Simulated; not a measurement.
**Geometry relaxation, with input and output: Ge (part 1 of 3)**

Ge (P-1, 2 atoms in the cell), computed with DFT PBEsol, scalar-relativistic, plane waves, PAW, no spin polarisation.

The structure derives from a Materials Project entry. It belongs to a series of runs on one base structure; here: all atoms moved at random, sigma 0.1 A a component, cell strained at random, sigma 0.01; relaxed back. Figures and captions count atoms from 1; the log counts them from 0 in places.

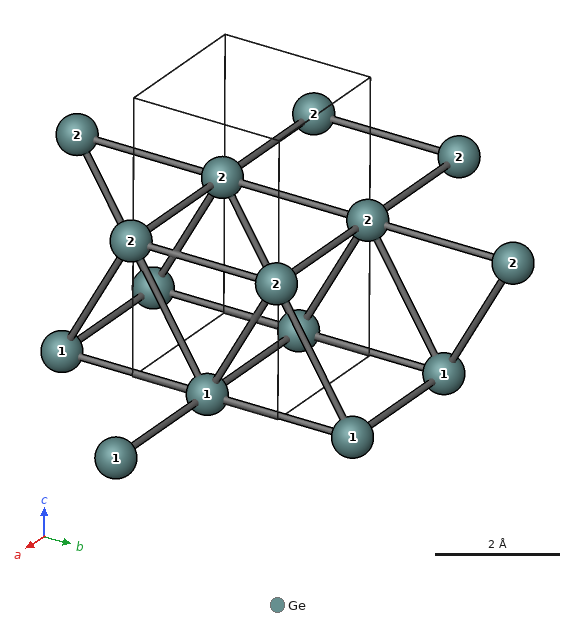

Figure 1. The structure as given in the input (ball-and-stick view of the cell of the calculation, seen at an oblique angle; bonded neighbours outside the cell are drawn too; atoms are numbered from 1 in the order of the input).

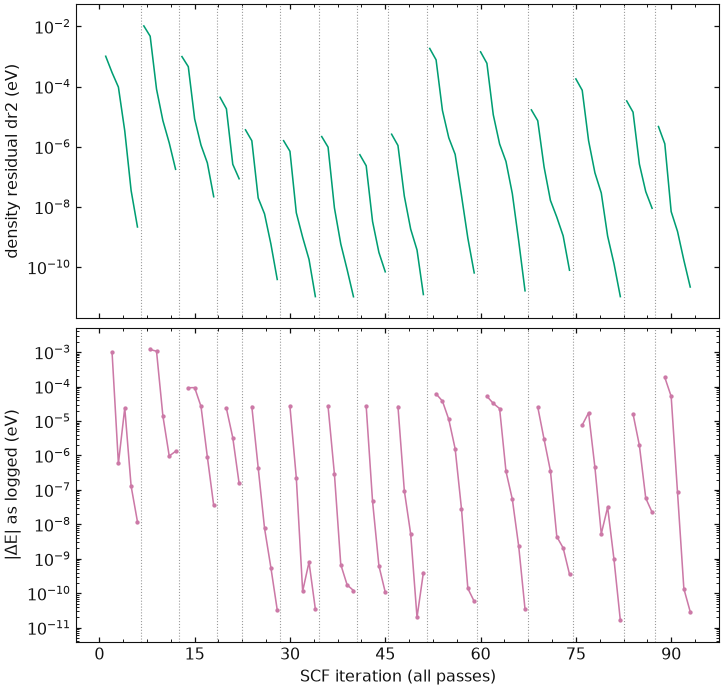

Figure 2. Convergence of the self-consistent field: density residual dr2 and size of the energy change against the SCF iteration. The dotted lines part the SCF passes of the relaxation: geometry steps, rejected trials and re-solves on a re-selected basis. The 15 passes take 4 to 8 iterations each, 93 in all.

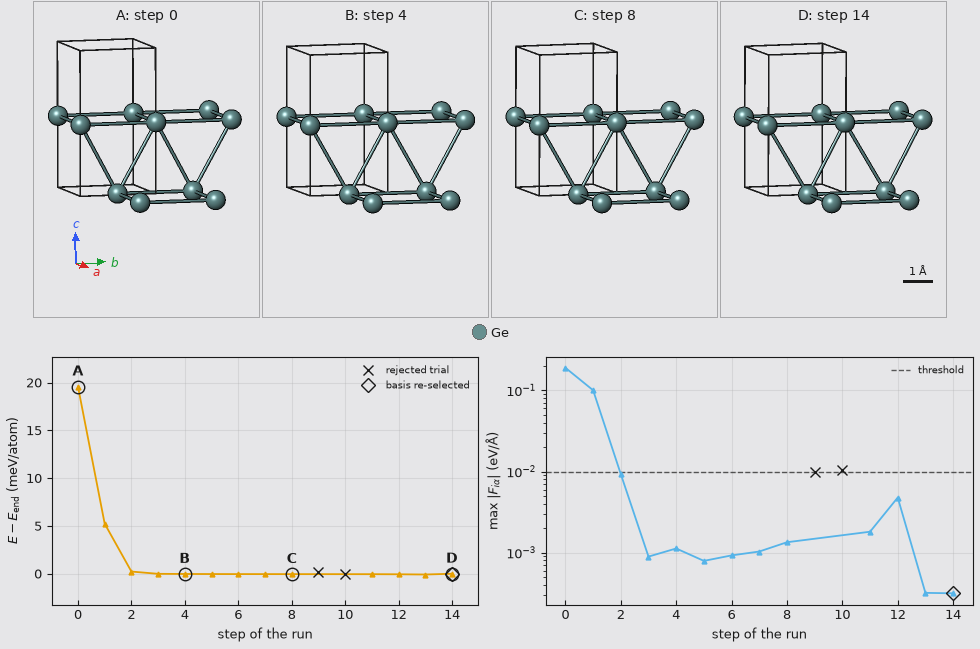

Figure 3. Frames of the relaxation (ball-and-stick view of the cell of the calculation, repeated 2 × 2 × 1, seen slightly off an axis) above the curves, on which the letters mark them (the first geometry is step 0 here and step 1 in the log).

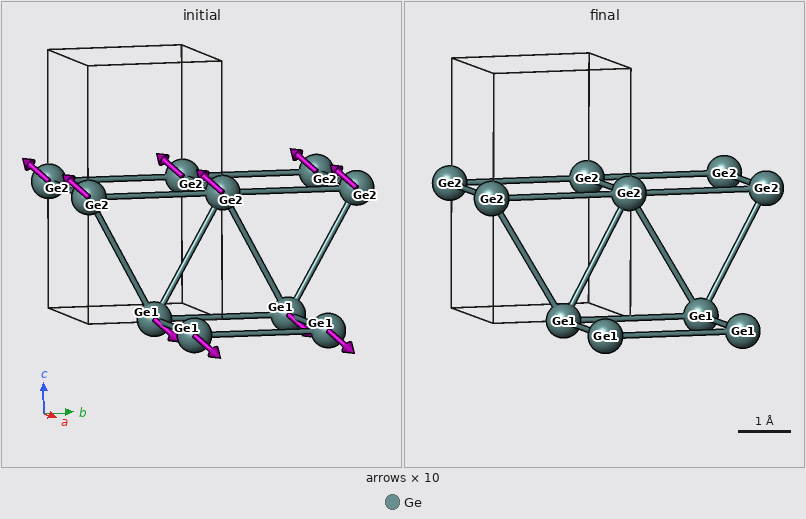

Figure 4. Before (left) and after (right) the relaxation, at one scale (ball-and-stick view of the cell of the calculation, repeated 2 × 2 × 1, seen slightly off an axis). The pink arrows give the displacements (without the part carried along by the change of the cell), magnified 10 times. The largest moves relative to the cell, 0.080 Å, are those of Ge1 and Ge2. The drawn cell changes as follows: a 2.667 → 2.643 Å (−0.9 %), b 2.774 → 2.828 Å (+2.0 %), c 5.094 → 4.929 Å (−3.3 %), α 90.4° → 90.0°, β 90.4° → 90.0°, γ 92.0° → 90.0°; the volume changes by −2.1 %. Distances before and after: Ge1–Ge2 2.984 → 2.805 Å, Ge1–Ge1 2.774 → 2.828 Å. The space group (tolerance 0.01 Å) goes from P-1 (No. 2) to Pmma (No. 51). Over 13 geometry steps the energy falls by 19.7 meV per atom. The largest force component goes from 0.19 to 0.00032 eV/Å. Pressure: −1.20 GPa at the start and −0.03 GPa at the end. The line search rejected the trial steps at points 9, 10 (counted from 0) and went back. A last SCF at the same geometry on a re-selected plane-wave basis shifts the energy by +0.1 meV per atom. (Atoms are counted from 1 in the order of the input.)

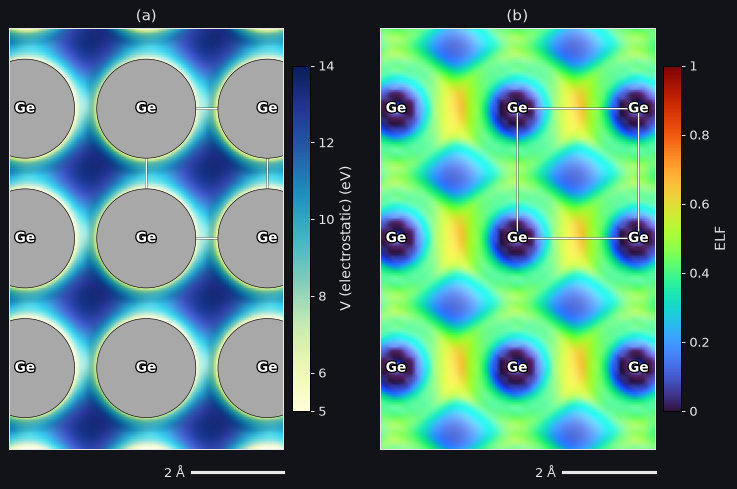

Figure 5. (a) electrostatic potential (local pseudopotential plus Hartree) felt by an electron; (b) electron localisation function on the (100) plane of the conventional cell. Grey discs, where drawn, cover atomic cores. Atoms in the plane: Ge. Ge–Ge (2.64 Å): the ELF peaks at about 0.65 between the atoms. Outside the cores the potential energy rises away from the atoms and is highest about 1.9 Å from the nearest atoms; outside the discs it spans about 8 eV, and its zero is arbitrary. The plotted fields are those of the smooth pseudo-waves, so they aren't physical inside the PAW spheres.

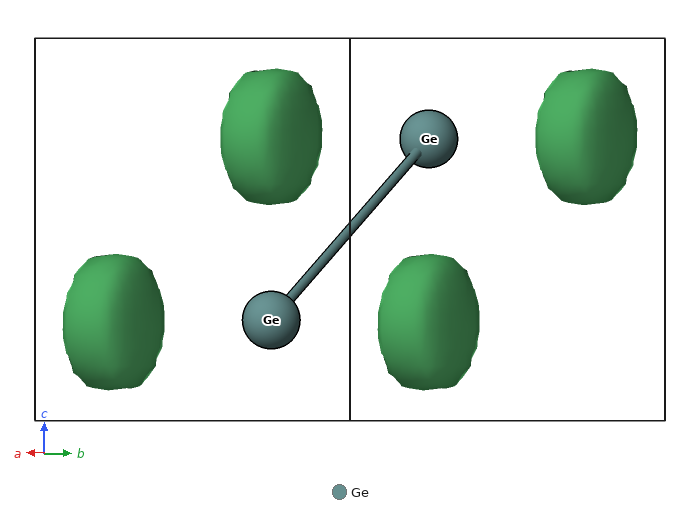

Figure 6. Isosurface of the electron localisation function at 0.55 (green), seen along [110]. Only the valence region is drawn (cores and ρ < 0.01 e/Å³ removed). Sticks mark near contacts. The outline is the cell set on symmetry axes. Profiles from the grid: Ge–Ge (2.64 Å): the ELF peaks at about 0.65 between the atoms. Ge–Ge (2.80 Å): the ELF is about 0.50 at the midpoint, as expected for nearly free electrons, as in a simple metal.

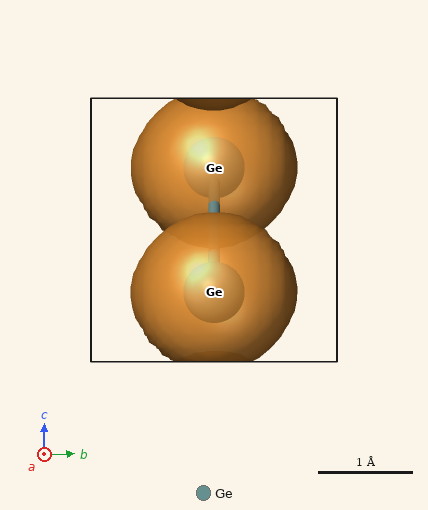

Figure 7. Isosurface of the valence pseudo-density at 0.6 e/Å³ (orange), seen along the a axis. Sticks mark near contacts. The outline is the cell set on symmetry axes. At this value the density breaks into separate islands; it holds about 75 % of the electrons treated as valence (semicore included). It is pinched off along the Ge–Ge (2.64 Å), Ge–Ge (2.80 Å) and Ge–Ge (2.88 Å) contacts. On the grid the lowest density along these lines, outside the cores, is 0.35 e/Å³ (Ge–Ge, 2.64 Å), 0.26 e/Å³ (Ge–Ge, 2.80 Å) and 0.23 e/Å³ (Ge–Ge, 2.88 Å).

The input and output of the run follow.

### Input file
```yaml
crystal:
  lattice:
    - [-0.0459885578, 0.0099959818, -2.666225217]
    - [2.7733763363, 0.0089436615, 0.0481200059]
    - [-0.0162978987, -5.0943092877, 0.0190597675]
  atoms:
    - { symbol: Ge, position: [-0.0221282367, 0.5002130015, 0.0083524732] }
    - { symbol: Ge, position: [0.0221282367, -0.0002130015, 0.4916475268] }
basis:
  ecutwfc: 420
kpoints:
  mp_grid: { grid: [12, 12, 8] }
hamiltonian:
  xc: pbesol
scf:
  occupations: { method: gaussian, width: 0.15 }
output:
  forces: true
  stress: true
  eigenvalues: true
  write_density: true
  write_potential: true
  elf: true
  volumetric_format: npy
relax:
  adjacent_minimum: "off"
  f_tol: 0.01
  max_steps: 80
  cell: { stress_tol: 0.1 }
```

Launch command:
```bash
dft run input.yaml --threads 1 --pin off --max-ram 2560MiB --backend cpu --events-out ev --progress --plain --runs-dir out
```

### Log
```
Engine: dft, x86_64-unknown-linux-gnu
Pseudopotentials: kind: paw
Pseudopotential: Ge, paw, valence charge 14, recommended cutoff 420 eV (normal), Ge.paw
Functional definition: PBEsol
  exchange = pbesol_x
  correlation = pbesol_c
Crystal: 2 atoms, lattice volume = 37.657 Å³
Basis set: ecut = 420 eV, 761 PW (Γ), exchange–correlation on 36×40×72 points (8 copies of the dense FFT grid, shifted against one another)
Bands: 18, of which v1, the nominal top of the filled ones, is band 14 counted from 1 (13 counted from 0)
Symmetry: 2 space group operations
Space group: P-1 (ITA 2), of the structure as read, at distance tolerance 3.4e-5 Å
k-points: 580 of 1152
Non-local potential: Ge, projectors of the file, l = 0: 2, l = 1: 2, l = 2: 3, l = 3: 1
PAW form: soft (Blöchl's): semilocal exchange-correlation on the pseudo side does not see the compensation charge
PAW frozen core: Ge, regenerated for the run's functional, and the local potential with it (the file was generated under x = pbe(κ = 0.804, μ = 0.2195149727645171), c = pbe(β = 0.06672455060314922))
PAW one-centre angular grid: Ge, 590 points (default); XC on 64 Gauss nodes
Initial density: superposition of atomic densities (neutral atoms: chi_scale 0, normalization atom), corrected by the library's trained network
Initial wavefunctions: pseudopotential atomic-orbital guess
Functional: x = pbesol(κ = 0.804, μ = 0.12345679012345678), c = pbesol(β = 0.046)
SCF iter   1: F=—  HF=-8506.605549 eV  |F-HF|=—  |Δ(HF+E_count)|=         —  Δρ=2.32e-3  dr2=1.02e-3  ethr=1.77e-3  ⟨swp⟩=4.9  Hψ=42327  notcnv=0
preconditioner: auto → Kerker (q_TF=auto, 2.597 Å⁻¹)  [metal: Δε(μ)=0.007 eV  Ē_g=23.501 eV  σ=0.150 eV  W_gap=0.03  n_scr=12 (ndim 8)  ℏωp=32.0 eV  f_vac=0.000  D(μ)=0.89/eV (n_scr^D=2)]
SCF iter   2: F=—  HF=-8506.604545 eV  |F-HF|=—  |Δ(HF+E_count)|=   1.00e-3  Δρ=1.10e-3  dr2=2.93e-4  ethr=3.65e-6  ⟨swp⟩=2.0  Hψ=23004  notcnv=0
SCF iter   3: F=—  HF=-8506.604545 eV  |F-HF|=—  |Δ(HF+E_count)|=   5.85e-7  Δρ=5.63e-4  dr2=9.62e-5  ethr=1.05e-6  ⟨swp⟩=1.0  Hψ=10342  notcnv=0
SCF iter   4: F=—  HF=-8506.604521 eV  |F-HF|=—  |Δ(HF+E_count)|=   2.39e-5  Δρ=9.30e-5  dr2=3.36e-6  ethr=3.44e-7  ⟨swp⟩=1.3  Hψ=10861  notcnv=0
iter 5 did not close the SCF: its close was put off for the readings that it lacked (scf_convergence_deferred on its scf_iter line)
SCF iter   5: F=-8506.604521 eV  HF=-8506.604521 eV  |F-HF|=5.62e-9  |Δ(HF+E_count)|=   1.29e-7  Δρ=1.12e-5  dr2=3.50e-8  ethr=1.20e-8  ⟨swp⟩=2.1  Hψ=13388  notcnv=0
SCF iter   6: F=-8506.604521 eV  HF=-8506.604521 eV  |F-HF|=5.31e-10  |Δ(HF+E_count)|=   1.19e-8  Δρ=2.71e-6  dr2=2.15e-9  ethr=1.25e-10  ⟨swp⟩=4.8  Hψ=52203  notcnv=0
SCF 1 converged in 6 iterations: F = -8506.604521 eV  dr2 = 2.15e-9
  greatest PAW one-centre occupation: 0.998 electrons in one spin orbital (limit 2), on the Ge atom at site 1 (counted from 0), in its partial waves of l = 2
relax step   1: F+E_penalty+E_count = -8506.60452078 eV  Δ(F+E_penalty+E_count) = +0.000e0 eV  max|allowed force component| = 1.904e-1 eV/Å  Δτ_max = 0.0000 Å  P = -1.199 GPa  Ω = 37.657 Å³  (6 SCF iters, dr2 threshold 1.00e-7 eV, accepted)
Crystal: 2 atoms, lattice volume = 36.240 Å³
Basis set: ecut = 420 eV, 717 PW (Γ), exchange–correlation on 36×40×72 points (8 copies of the dense FFT grid, shifted against one another)
Initial density: handed on by an earlier stage of this run
Initial wavefunctions: those handed on with the density
iter 1 solved again at ethr=3.66e-5 eV; its pass at ethr=3.10e-3 eV (dr2=1.03e-2 eV) is discarded
SCF iter   1: F=—  HF=-8506.635462 eV  |F-HF|=—  |Δ(HF+E_count)|=         —  Δρ=5.32e-3  dr2=1.04e-2  ethr=3.66e-5  ⟨swp⟩=1.0  Hψ=57464  notcnv=0
preconditioner: auto → Kerker (q_TF=auto, 2.613 Å⁻¹)  [metal: Δε(μ)=0.009 eV  Ē_g=23.712 eV  σ=0.150 eV  W_gap=0.03  n_scr=12 (ndim 8)  ℏωp=32.6 eV  f_vac=0.000  D(μ)=0.77/eV (n_scr^D=2)]
SCF iter   2: F=—  HF=-8506.634274 eV  |F-HF|=—  |Δ(HF+E_count)|=   1.19e-3  Δρ=3.25e-3  dr2=4.73e-3  ethr=3.66e-5  ⟨swp⟩=1.0  Hψ=10440  notcnv=0
SCF iter   3: F=—  HF=-8506.633211 eV  |F-HF|=—  |Δ(HF+E_count)|=   1.06e-3  Δρ=4.83e-4  dr2=8.23e-5  ethr=1.69e-5  ⟨swp⟩=2.0  Hψ=11743  notcnv=0
SCF iter   4: F=—  HF=-8506.633225 eV  |F-HF|=—  |Δ(HF+E_count)|=   1.41e-5  Δρ=1.07e-4  dr2=7.41e-6  ethr=2.94e-7  ⟨swp⟩=2.9  Hψ=18741  notcnv=0
SCF iter   5: F=—  HF=-8506.633224 eV  |F-HF|=—  |Δ(HF+E_count)|=   9.63e-7  Δρ=6.09e-5  dr2=1.34e-6  ethr=2.65e-8  ⟨swp⟩=2.0  Hψ=18558  notcnv=0
SCF iter   6: F=-8506.633223 eV  HF=-8506.633223 eV  |F-HF|=6.59e-8  |Δ(HF+E_count)|=   1.32e-6  Δρ=2.19e-5  dr2=1.78e-7  ethr=7.14e-10  ⟨swp⟩=5.8  Hψ=65876  notcnv=0
SCF 2 converged in 6 iterations: F = -8506.633223 eV  dr2 = 1.78e-7
relax step   2: F+E_penalty+E_count = -8506.63322266 eV  Δ(F+E_penalty+E_count) = -2.870e-2 eV  max|allowed force component| = 1.006e-1 eV/Å  Δτ_max = 0.0809 Å  P = +1.324 GPa  Ω = 36.240 Å³  energy of the carried Pulay correction = +2.707e-4 eV  (6 SCF iters, dr2 threshold 2.00e-7 eV, accepted)
Crystal: 2 atoms, lattice volume = 37.016 Å³
Basis set: ecut = 420 eV, 751 PW (Γ), exchange–correlation on 36×40×72 points (8 copies of the dense FFT grid, shifted against one another)
iter 1 solved again at ethr=3.55e-6 eV; its pass at ethr=3.10e-3 eV (dr2=9.93e-4 eV) is discarded
SCF iter   1: F=—  HF=-8506.643394 eV  |F-HF|=—  |Δ(HF+E_count)|=         —  Δρ=1.46e-3  dr2=9.93e-4  ethr=3.55e-6  ⟨swp⟩=1.0  Hψ=57610  notcnv=0
preconditioner: auto → Kerker (q_TF=auto, 2.604 Å⁻¹)  [metal: Δε(μ)=0.009 eV  Ē_g=23.630 eV  σ=0.150 eV  W_gap=0.03  n_scr=12 (ndim 8)  ℏωp=32.3 eV  f_vac=0.000  D(μ)=0.69/eV (n_scr^D=2)]
SCF iter   2: F=—  HF=-8506.643302 eV  |F-HF|=—  |Δ(HF+E_count)|=   9.23e-5  Δρ=9.11e-4  dr2=4.59e-4  ethr=3.55e-6  ⟨swp⟩=1.0  Hψ=10440  notcnv=0
SCF iter   3: F=—  HF=-8506.643208 eV  |F-HF|=—  |Δ(HF+E_count)|=   9.31e-5  Δρ=1.46e-4  dr2=8.43e-6  ethr=1.64e-6  ⟨swp⟩=2.0  Hψ=11735  notcnv=0
SCF iter   4: F=—  HF=-8506.643235 eV  |F-HF|=—  |Δ(HF+E_count)|=   2.65e-5  Δρ=5.12e-5  dr2=1.13e-6  ethr=3.01e-8  ⟨swp⟩=2.0  Hψ=18510  notcnv=0
SCF iter   5: F=—  HF=-8506.643234 eV  |F-HF|=—  |Δ(HF+E_count)|=   9.04e-7  Δρ=2.20e-5  dr2=2.90e-7  ethr=7.14e-10  ⟨swp⟩=8.4  Hψ=81918  notcnv=0
SCF iter   6: F=-8506.643234 eV  HF=-8506.643234 eV  |F-HF|=7.55e-9  |Δ(HF+E_count)|=   3.54e-8  Δρ=6.49e-6  dr2=2.18e-8  ethr=7.14e-10  ⟨swp⟩=7.3  Hψ=56049  notcnv=0
SCF 3 converged in 6 iterations: F = -8506.643234 eV  dr2 = 2.18e-8
relax step   3: F+E_penalty+E_count = -8506.64323400 eV  Δ(F+E_penalty+E_count) = -1.001e-2 eV  max|allowed force component| = 9.296e-3 eV/Å  Δτ_max = 0.0176 Å  P = -0.388 GPa  Ω = 37.016 Å³  energy of the carried Pulay correction = +1.213e-4 eV  (6 SCF iters, dr2 threshold 2.00e-7 eV, accepted)
```

Cost: the PBEsol cell relaxation behind this (2 atoms in its input) needed 6.2 min (wall time) on one thread of virtual AMD Turin (Zen 5), with a peak memory of 0.66 GiB. The host was shared with other jobs. The program was a development build.
